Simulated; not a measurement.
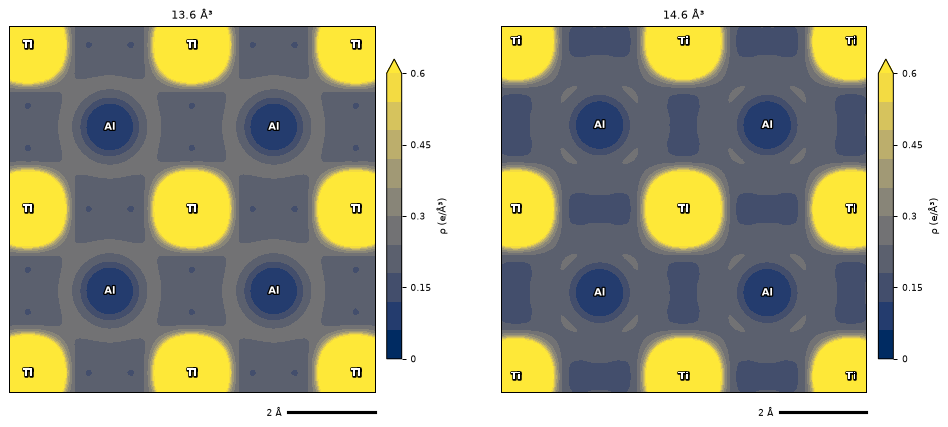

TiAl$_{3}$. The valence pseudo-density of cells scaled evenly to different volumes (given per atom above each panel), on the (001) plane of each (indices in the axes of the cell below), at one length scale and on one colour scale.

A structure from a database of computed crystals, not necessarily the ambient phase; computed without spin polarisation.

Computed with DFT r2SCAN, scalar-relativistic, plane waves, PAW.

Core electrons are frozen (PAW), and the valence fields are smoothed inside the atomic spheres.

The largest cell:

```
Ti Al
1.0
     3.87492    0.00000    0.00000
     0.00000    3.87492    0.00000
     0.00000    0.00000    3.87492
Ti Al
1 3
Cartesian
  0.0000 0.0000 0.0000
  1.9375 1.9375 0.0000
  1.9375 0.0000 1.9375
  0.0000 1.9375 1.9375
```

| volume (Å³/atom) | Ti–Al contact in the plane (Å) | ρ at its midpoint (e/Å³) | pressure (GPa) | 
| --- | --- | --- | --- |
| 13.62 | 2.680 | 0.248 | 19.0 | 
| 14.08 | 2.711 | ? | ? | 
| 14.55 | 2.740 | 0.229 | 8.1 | 

Q: Estimate the missing row, and compare with the calculation.

A: Over the known rows ln ρ falls by 1.33 per Å of Ti–Al distance (the line through the two), which gives 0.238 e/Å³ at 2.711 Å; the calculation gives 0.238 e/Å³. For the pressure, a straight line in volume between the neighbouring rows gives 13.6 GPa; the calculation gives 13.1, lower because pressure rises ever faster on compression.

Cost: 3 timed runs behind this (r2SCAN single point; inputs of 4 atoms) took 4 to 4.5 s of wall time each, on one thread of Intel Xeon 6975P-C (Granite Rapids). Launch command: `dft run input.yaml --threads 1 --pin off --max-ram 2560MiB --backend cpu --events-out ev --progress --plain --runs-dir out`. The hosts were shared, and the program was a development build.
